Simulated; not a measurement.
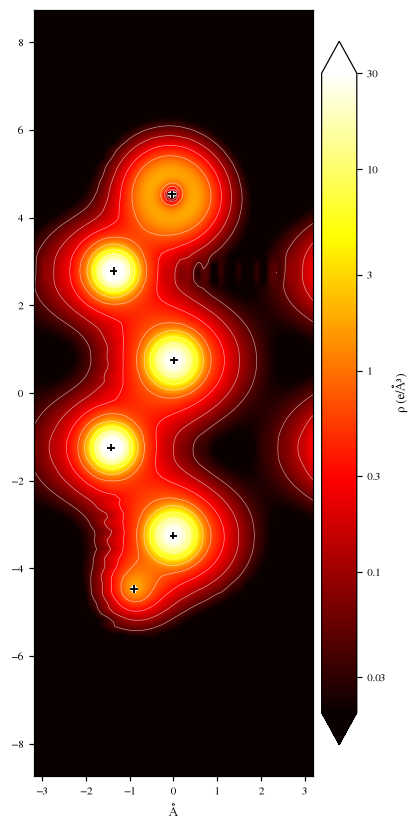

The valence pseudo-density on a plane through atoms (crosses mark nuclei in the plane).

Theory: DFT PBE+D3(BJ), scalar-relativistic, plane waves, PAW.

Candidates:
A. InP, a = 5.89 Å, b = 5.89 Å, c = 5.89 Å, α = 90.00°, β = 90.00°, γ = 90.00°. Space group F-43m.
B. Ga$_{4}$As$_{4}$H$_{3}$Cl (slab), a = 8.03 Å, b = 5.68 Å, c = 25.06 Å, α = 90.00°, β = 90.00°, γ = 90.00°. Relaxed with some atoms held in place (force components of up to 0.5 eV/Å remain on those).

> Which candidate gave the map?

Candidate B: Ga$_{4}$As$_{4}$H$_{3}$Cl on the (100) plane of the calculation cell, a cut from vacuum to vacuum, which holds As, Ga, H and Cl. As–H (1.52 Å): the density is about 1.4 e/Å³ at the midpoint. Ga–Cl (2.19 Å): ρ is about 0.68 e/Å³ halfway.

Timing: of two timed runs behind this (inputs of 2 to 24 atoms), the shorter took 3.2 s of wall time and the longer 48 s, on 4 threads of Arm Neoverse V1 or Intel Xeon 6975P-C (Granite Rapids). The hosts were shared with other jobs. The program was a development build.
